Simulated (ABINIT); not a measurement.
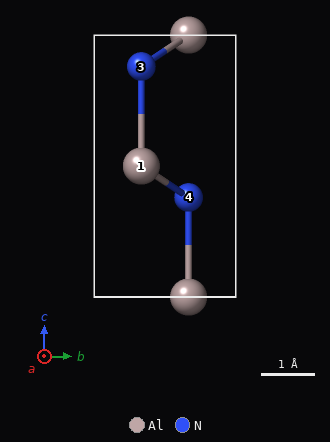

**Figure 1.** The structure as given in the input (ball-and-stick view of the cell of the calculation, along the a axis; atoms are numbered from 1 in the order of the input). Near neighbours in the crystal (not all of them lie inside the picture): Al has 4 N at 1.89 Å; N has 4 Al at 1.89 Å.

# Run report: AlN, geometry relaxation (part 1 of 4)

System: AlN (P6₃mc, 4 atoms in the cell).
Method: Kohn-Sham DFT of a periodic cell, PBEsol, JTH PAW PBE v2.0, no spin polarisation (ABINIT 10.8.3).

The structure derives from an entry of the Crystallography Open Database.

Input file
```
pp_dirpath "./"
pseudos "Al.GGA_PBE-JTH.xml, N.GGA_PBE-JTH.xml"

acell 3*1.0 Angstrom
rprim
     3.1130000000     0.0000000000     0.0000000000
    -1.5565000000     2.6959370820     0.0000000000
     0.0000000000     0.0000000000     4.9810000000
ntypat 2
znucl 13 7
natom 4
typat 1 1 2 2
chkprim 0
chksymtnons 0
tolsym 1.0e-6
xred
            2/3            1/3            1/2
            1/3            2/3            0.0
            2/3            1/3   0.8800000000
            1/3            2/3   0.3800000000

ecut 26.0
pawecutdg 48.0
ecutsm 0.5

kptopt 1
ngkpt 8 8 4
nshiftk 1
shiftk 0.0 0.0 0.0

ixc -116133

nband 12
occopt 3
tsmear 0.00183747

nstep 80
tolvrs 1.0e-10

iomode 3
prteig 0
prtebands 0
prtwf 0
prtden 0

ionmov 2
optcell 2
ntime 50
tolmxf 2.0e-5
dilatmx 1.08
```

Machine: 1 thread of Intel Xeon @ 2.70GHz, 189 GiB of memory available, shared host.

Run as:
```bash
abinit run.abi > log 2>&1
```

What the program printed
```
.Version 10.8.3 of ABINIT
 Symmetries : space group P6_3 m c (#186); Bravais hP (primitive hexag.)
================================================================================
 Values of the parameters that define the memory need of the present run
     intxc =       0    ionmov =       2      iscf =      17    lmnmax =       8
     lnmax =       4     mgfft =      48  mpssoang =       2    mqgrid =    3171
     natom =       4  nloc_mem =       2    nspden =       1   nspinor =       1
    nsppol =       1      nsym =      12    n1xccc =       1    ntypat =       2
    occopt =       3   xclevel =       2
       mpw =        2263          nfft =       43200          nkpt =          30
 PAW method is used; the additional fine FFT grid is defined by:
   mgfftf=        64    nfftf =    102400
================================================================================
================================================================================

--------------------------------------------------------------------------------
------------- Echo of variables that govern the present computation ------------
--------------------------------------------------------------------------------
 -outvars: echo values of preprocessed input variables --------
            acell      1.8897261259E+00  1.8897261259E+00  1.8897261259E+00 Bohr
              amu      2.69815390E+01  1.40067400E+01
          chkprim           0
      chksymtnons           0
          dilatmx      1.08000000E+00
             ecut      2.60000000E+01 Hartree
           ecutsm      5.00000000E-01 Hartree
           ionmov           2
              ixc     -116133
         kptrlatt        8    0    0      0    8    0      0    0    4
          kptrlen      3.76509033E+01
            natom           4
            nband          12
            ngfft          30      30      48
          ngfftdg          40      40      64
             nkpt          30
            nstep          80
             nsym          12
            ntime          50
           ntypat           2
           occopt           3
          optcell           2
        pawecutdg      4.80000000E+01 Hartree
         pawxcdev           0
           prtden           0
        prtebands           0
           prteig           0
            prtwf           0
            rprim      3.1130000000E+00  0.0000000000E+00  0.0000000000E+00
                      -1.5565000000E+00  2.6959370820E+00  0.0000000000E+00
                       0.0000000000E+00  0.0000000000E+00  4.9810000000E+00
          spgroup         186
           tolmxf      2.00000000E-05
           tolsym      1.00000000E-06
           tolvrs      1.00000000E-10
           tsmear      1.83747000E-03 Hartree
            typat      1  1  2  2
           useylm           1
           xangst      1.5565000000E+00  8.9864569400E-01  2.4905000000E+00
                       2.0731891839E-17  1.7972913880E+00  0.0000000000E+00
                       1.5565000000E+00  8.9864569400E-01  4.3832800000E+00
                       2.0731891839E-17  1.7972913880E+00  1.8927800000E+00
            xcart      2.9413587150E+00  1.6981942459E+00  4.7063629166E+00
                       3.9177597648E-17  3.3963884918E+00  0.0000000000E+00
                       2.9413587150E+00  1.6981942459E+00  8.2831987332E+00
                       3.9177597648E-17  3.3963884918E+00  3.5768358166E+00
             xred      6.6666666667E-01  3.3333333333E-01  5.0000000000E-01
                       3.3333333333E-01  6.6666666667E-01  0.0000000000E+00
                       6.6666666667E-01  3.3333333333E-01  8.8000000000E-01
                       3.3333333333E-01  6.6666666667E-01  3.8000000000E-01
            znucl       13.00000    7.00000

================================================================================

 chkinp: Checking input parameters for consistency.

================================================================================
== DATASET  1 ==================================================================

--- !DatasetInfo
iteration_state: {dtset: 1, }
dimensions: {natom: 4, nkpt: 30, mband: 12, nsppol: 1, nspinor: 1, nspden: 1, mpw: 2263, }
cutoff_energies: {ecut:  26.0, pawecutdg:  48.0, }
electrons: {nelect:   1.60000000E+01, charge:   0.00000000E+00, occopt:   3.00000000E+00, tsmear:   1.83747000E-03, }
meta: {optdriver: 0, ionmov: 2, optcell: 2, iscf: 17, paral_kgb: 0, }
...

 Real(R)+Recip(G) space primitive vectors, cartesian coordinates (Bohr,Bohr^-1):
 R(1)=  5.8827174  0.0000000  0.0000000  G(1)=  0.1699895  0.0981435  0.0000000
 R(2)= -2.9413587  5.0945827  0.0000000  G(2)=  0.0000000  0.1962869  0.0000000
 R(3)=  0.0000000  0.0000000  9.4127258  G(3)=  0.0000000  0.0000000  0.1062392
 Unit cell volume ucvol=  2.8209931E+02 bohr^3
 Angles (23,13,12)=  9.00000000E+01  9.00000000E+01  1.20000000E+02 degrees

 Coarse grid specifications (used for wave-functions):

 getcut: wavevector=  0.0000  0.0000  0.0000  ngfft=  30  30  48
         ecut(hartree)=     30.326   => boxcut(ratio)=   2.05708

 Fine grid specifications (used for densities):

 getcut: wavevector=  0.0000  0.0000  0.0000  ngfft=  40  40  64
         ecut(hartree)=     55.987   => boxcut(ratio)=   2.01862

--- Pseudopotential description ------------------------------------------------
- pspini: atom type   1  psp file is ./Al.GGA_PBE-JTH.xml
 Pseudopotential format is: paw10
 basis_size (lnmax)=  4 (lmn_size=  8), orbitals=   0   0   1   1
 Spheres core radius: rc_sph= 1.90363307
 Shapefunction is SIN type: shapef(r)=[sin(pi*r/rshp)/(pi*r/rshp)]**2
 Radius for shape functions =  1.60786206
 Compensation charge density is not taken into account in XC energy/potential

- pspini: atom type   2  psp file is ./N.GGA_PBE-JTH.xml
 Pseudopotential format is: paw10
 basis_size (lnmax)=  4 (lmn_size=  8), orbitals=   0   0   1   1
 Spheres core radius: rc_sph= 1.20497474
 Shapefunction is SIN type: shapef(r)=[sin(pi*r/rshp)/(pi*r/rshp)]**2
 Radius for shape functions =  1.00243812
 Compensation charge density is not taken into account in XC energy/potential

  -1.78826511E+01                                ecore*ucvol(ha*bohr**3)
--------------------------------------------------------------------------------

================================================================================

=== [ionmov= 2] Broyden-Fletcher-Goldfarb-Shanno method (forces)
================================================================================

--- Iteration: ( 1/50) Internal Cycle: (1/1)
--------------------------------------------------------------------------------

---SELF-CONSISTENT-FIELD CONVERGENCE--------------------------------------------

--- !BeginCycle
iteration_state: {dtset: 1, itime: 1, icycle: 1, }
solver: {iscf: 17, nstep: 80, nline: 4, wfoptalg: 10, }
tolerances: {tolvrs: 1.00E-10, }
...

     iter   Etot(hartree)      deltaE(h)  residm     nres2
 ETOT  1  -24.535357855136    -2.454E+01 9.949E-02 6.407E+01
 ETOT  2  -24.421128059659     1.142E-01 3.835E-03 1.708E+01
 ETOT  3  -24.403092654727     1.804E-02 1.919E-03 1.514E+00
 ETOT  4  -24.402586115656     5.065E-04 2.160E-03 3.410E-02
 ETOT  5  -24.402568081100     1.803E-05 1.222E-03 2.391E-03
 ETOT  6  -24.402573121091    -5.040E-06 4.240E-04 2.833E-04
 ETOT  7  -24.402572966247     1.548E-07 2.616E-04 9.019E-06
 ETOT  8  -24.402572971727    -5.480E-09 7.992E-05 4.718E-07
 ETOT  9  -24.402572971447     2.802E-10 4.558E-05 1.449E-07
 ETOT 10  -24.402572971292     1.549E-10 1.397E-05 1.141E-09
 ETOT 11  -24.402572971292     2.842E-14 7.965E-06 4.358E-10
 ETOT 12  -24.402572971292     4.299E-13 2.487E-06 1.157E-11

 At SCF step   12       nres2   =  1.16E-11 < tolvrs=  1.00E-10 =>converged.

 Cartesian components of stress tensor (hartree/bohr^3)
  sigma(1 1)= -3.23876408E-05  sigma(3 2)=  0.00000000E+00
  sigma(2 2)= -3.23876408E-05  sigma(3 1)=  0.00000000E+00
  sigma(3 3)= -8.32214818E-05  sigma(2 1)=  0.00000000E+00

--- !ResultsGS
iteration_state: {dtset: 1, itime: 1, icycle: 1, }
comment   : Summary of ground state results
lattice_vectors:
- [  5.8827174,   0.0000000,   0.0000000, ]
- [ -2.9413587,   5.0945827,   0.0000000, ]
- [  0.0000000,   0.0000000,   9.4127258, ]
lattice_lengths: [   5.88272,    5.88272,    9.41273, ]
lattice_angles: [ 90.000,  90.000, 120.000, ] # degrees, (23, 13, 12)
lattice_volume:   2.8209931E+02
convergence: {deltae:  4.299E-13, res2:  1.157E-11, residm:  2.487E-06, diffor: null, }
etotal    :  -2.44025730E+01
entropy   :   0.00000000E+00
fermie    :   3.20666607E-01
cartesian_stress_tensor: # hartree/bohr^3
- [ -3.23876408E-05,   0.00000000E+00,   0.00000000E+00, ]
- [  0.00000000E+00,  -3.23876408E-05,   0.00000000E+00, ]
- [  0.00000000E+00,   0.00000000E+00,  -8.32214818E-05, ]
pressure_GPa:   1.4514E+00
xred      :
- [  6.6667E-01,   3.3333E-01,   5.0000E-01, Al]
- [  3.3333E-01,   6.6667E-01,   0.0000E+00, Al]
- [  6.6667E-01,   3.3333E-01,   8.8000E-01,  N]
- [  3.3333E-01,   6.6667E-01,   3.8000E-01,  N]
cartesian_forces: # hartree/bohr
- [ -4.57721326E-29,   6.60663827E-30,  -2.59185268E-03, ]
- [  0.00000000E+00,   6.60663827E-30,  -2.59185268E-03, ]
- [ -1.14430332E-28,  -1.38739404E-28,   2.59185268E-03, ]
- [  1.60202464E-28,   1.25526127E-28,   2.59185268E-03, ]
force_length_stats: {min:   2.59185268E-03, max:   2.59185268E-03, mean:   2.59185268E-03, }
...

 Integrated electronic density in atomic spheres:
 ------------------------------------------------
 Atom  Sphere_radius  Integrated_density
    1        1.90363          0.90395159
    2        1.90363          0.90395159
    3        1.20497          2.61477406
    4        1.20497          2.61477406

---OUTPUT-----------------------------------------------------------------------

 Cartesian coordinates (xcart) [bohr]
  2.94135871497546E+00  1.69819424588633E+00  4.70636291657333E+00
  3.91775976484335E-17  3.39638849177266E+00  0.00000000000000E+00
  2.94135871497546E+00  1.69819424588633E+00  8.28319873316906E+00
  3.91775976484335E-17  3.39638849177266E+00  3.57683581659573E+00
 Reduced coordinates (xred)
  6.66666666666667E-01  3.33333333333333E-01  5.00000000000000E-01
  3.33333333333333E-01  6.66666666666667E-01  0.00000000000000E+00
  6.66666666666667E-01  3.33333333333333E-01  8.80000000000000E-01
  3.33333333333333E-01  6.66666666666667E-01  3.80000000000000E-01
 Cartesian forces (fcart) [Ha/bohr]; max,rms= 2.59185E-03 1.49641E-03 (free atoms)
 -4.57721326107763E-29  6.60663827100707E-30 -2.59185268378307E-03
  0.00000000000000E+00  6.60663827100707E-30 -2.59185268378307E-03
 -1.14430331526941E-28 -1.38739403691148E-28  2.59185268378307E-03
  1.60202464137717E-28  1.25526127149134E-28  2.59185268378307E-03
 Gradient of E wrt nuclear positions in reduced coordinates (gred)
  2.69264522315439E-28 -1.68290326447149E-28  2.43963987123554E-02
  0.00000000000000E+00 -3.36580652894299E-29  2.43963987123554E-02
  6.73161305788597E-28  3.70238718183728E-28 -2.43963987123554E-02
 -9.42425828104035E-28 -1.68290326447149E-28 -2.43963987123554E-02
 Scale of Primitive Cell (acell) [bohr]
  1.88972612590778E+00  1.88972612590778E+00  1.88972612590778E+00
 Real space primitive translations (rprimd) [bohr]
  5.88271742995093E+00  0.00000000000000E+00  0.00000000000000E+00
 -2.94135871497546E+00  5.09458273765899E+00  0.00000000000000E+00
  0.00000000000000E+00  0.00000000000000E+00  9.41272583314666E+00
 Unitary Cell Volume (ucvol) [Bohr^3]=  2.82099305390707E+02
 Angles (23,13,12)= [degrees]
  9.00000000000000E+01  9.00000000000000E+01  1.19999999999825E+02
 Lengths [Bohr]
  5.88271742995093E+00  5.88271742998209E+00  9.41272583314666E+00
 Stress tensor in cartesian coordinates (strten) [Ha/bohr^3]
 -3.23876408360191E-05  0.00000000000000E+00  0.00000000000000E+00
  0.00000000000000E+00 -3.23876408323871E-05  0.00000000000000E+00
  0.00000000000000E+00  0.00000000000000E+00 -8.32214817948329E-05
 Total energy (etotal) [Ha]= -2.44025729712915E+01

--- Iteration: ( 2/50) Internal Cycle: (1/1)
--------------------------------------------------------------------------------

---SELF-CONSISTENT-FIELD CONVERGENCE--------------------------------------------

--- !BeginCycle
iteration_state: {dtset: 1, itime: 2, icycle: 1, }
solver: {iscf: 17, nstep: 80, nline: 4, wfoptalg: 10, }
tolerances: {tolvrs: 1.00E-10, }
...

     iter   Etot(hartree)      deltaE(h)  residm     nres2
 ETOT  1  -24.402810964818    -2.440E+01 2.286E-06 7.509E-02
 ETOT  2  -24.402676109832     1.349E-04 7.939E-07 2.149E-02
 ETOT  3  -24.402644968420     3.114E-05 1.122E-06 6.090E-04
 ETOT  4  -24.402644430513     5.379E-07 7.292E-08 3.211E-05
 ETOT  5  -24.402644440319    -9.806E-09 1.886E-08 1.052E-05
 ETOT  6  -24.402644435174     5.145E-09 5.537E-09 5.965E-07
 ETOT  7  -24.402644434761     4.133E-10 2.392E-09 4.009E-08
 ETOT  8  -24.402644434773    -1.212E-11 7.446E-10 2.457E-09
 ETOT  9  -24.402644434774    -8.242E-13 3.968E-10 6.371E-10
 ETOT 10  -24.402644434774     1.776E-14 1.410E-10 6.401E-12

 At SCF step   10       nres2   =  6.40E-12 < tolvrs=  1.00E-10 =>converged.

 Cartesian components of stress tensor (hartree/bohr^3)
  sigma(1 1)= -1.26149584E-05  sigma(3 2)=  0.00000000E+00
  sigma(2 2)= -1.26149584E-05  sigma(3 1)=  0.00000000E+00
  sigma(3 3)= -2.97744260E-05  sigma(2 1)=  0.00000000E+00

--- !ResultsGS
iteration_state: {dtset: 1, itime: 2, icycle: 1, }
comment   : Summary of ground state results
lattice_vectors:
- [  5.8884333,   0.0000000,   0.0000000, ]
- [ -2.9442166,   5.0995328,   0.0000000, ]
- [  0.0000000,   0.0000000,   9.4362261, ]
lattice_lengths: [   5.88843,    5.88843,    9.43623, ]
lattice_angles: [ 90.000,  90.000, 120.000, ] # degrees, (23, 13, 12)
lattice_volume:   2.8335343E+02
convergence: {deltae:  1.776E-14, res2:  6.401E-12, residm:  1.410E-10, diffor: null, }
etotal    :  -2.44026444E+01
entropy   :   0.00000000E+00
fermie    :   3.18860060E-01
cartesian_stress_tensor: # hartree/bohr^3
- [ -1.26149584E-05,   0.00000000E+00,   0.00000000E+00, ]
- [  0.00000000E+00,  -1.26149584E-05,   0.00000000E+00, ]
- [  0.00000000E+00,   0.00000000E+00,  -2.97744260E-05, ]
pressure_GPa:   5.3943E-01
xred      :
- [  6.6667E-01,   3.3333E-01,   4.9972E-01, Al]
- [  3.3333E-01,   6.6667E-01,  -2.7536E-04, Al]
- [  6.6667E-01,   3.3333E-01,   8.8028E-01,  N]
- [  3.3333E-01,   6.6667E-01,   3.8028E-01,  N]
cartesian_forces: # hartree/bohr
- [  1.71478883E-29,   9.90033795E-30,  -1.45290200E-03, ]
- [ -5.71596278E-30,  -3.30011265E-30,  -1.45290200E-03, ]
- [ -5.71596278E-30,  -3.30011265E-30,   1.45290200E-03, ]
- [ -5.71596278E-30,  -3.30011265E-30,   1.45290200E-03, ]
force_length_stats: {min:   1.45290200E-03, max:   1.45290200E-03, mean:   1.45290200E-03, }
...

 Integrated electronic density in atomic spheres:
 ------------------------------------------------
 Atom  Sphere_radius  Integrated_density
    1        1.90363          0.89471270
    2        1.90363          0.89471270
    3        1.20497          2.61424073
    4        1.20497          2.61424073

---OUTPUT-----------------------------------------------------------------------

 Cartesian coordinates (xcart) [bohr]
  2.94421662506422E+00  1.69984426104540E+00  4.71551470782837E+00
  3.90718337290053E-17  3.39968852209081E+00 -2.59832361841122E-03
  2.94421662506422E+00  1.69984426104540E+00  8.30647725896474E+00
  3.90718337290053E-17  3.39968852209081E+00  3.58836422751796E+00
 Reduced coordinates (xred)
  6.66666666666667E-01  3.33333333333333E-01  4.99724643771663E-01
  3.33333333333333E-01  6.66666666666667E-01 -2.75356228336741E-04
  6.66666666666667E-01  3.33333333333333E-01  8.80275356228337E-01
  3.33333333333333E-01  6.66666666666667E-01  3.80275356228337E-01
 Cartesian forces (fcart) [Ha/bohr]; max,rms= 1.45290E-03 8.38833E-04 (free atoms)
  1.71478883395829E-29  9.90033794882189E-30 -1.45290199501902E-03
 -5.71596277986096E-30 -3.30011264960730E-30 -1.45290199501902E-03
 -5.71596277986096E-30 -3.30011264960730E-30  1.45290199501902E-03
 -5.71596277986096E-30 -3.30011264960730E-30  1.45290199501902E-03
 Gradient of E wrt nuclear positions in reduced coordinates (gred)
 -1.00974195868290E-28 -6.30865484394686E-46  1.37099116722285E-02
  3.36580652894298E-29 -1.65810945763486E-45  1.37099116722285E-02
  3.36580652894298E-29 -1.65810945763486E-45 -1.37099116722285E-02
  3.36580652894298E-29 -1.65810945763486E-45 -1.37099116722285E-02
 Scale of Primitive Cell (acell) [bohr]
  5.88843325012844E+00  5.88843325015963E+00  9.43622606289355E+00
 Real space primitive translations (rprimd) [bohr]
  5.88843325012844E+00  0.00000000000000E+00  0.00000000000000E+00
 -2.94421662506422E+00  5.09953278313621E+00  0.00000000000000E+00
  0.00000000000000E+00  0.00000000000000E+00  9.43622606289355E+00
 Unitary Cell Volume (ucvol) [Bohr^3]=  2.83353434540584E+02
 Angles (23,13,12)= [degrees]
  9.00000000000000E+01  9.00000000000000E+01  1.19999999999825E+02
 Lengths [Bohr]
  5.88843325012844E+00  5.88843325015963E+00  9.43622606289355E+00
 Stress tensor in cartesian coordinates (strten) [Ha/bohr^3]
 -1.26149584003549E-05  0.00000000000000E+00  0.00000000000000E+00
  0.00000000000000E+00 -1.26149583970302E-05  0.00000000000000E+00
  0.00000000000000E+00  0.00000000000000E+00 -2.97744260138415E-05
 Total energy (etotal) [Ha]= -2.44026444347739E+01
```

Run time: the PBEsol cell relaxation behind this (4 atoms in its input) took 3.6 min of wall time on one thread of Intel Xeon at 2.7 GHz. The machine was shared with other jobs, which can slow a run.
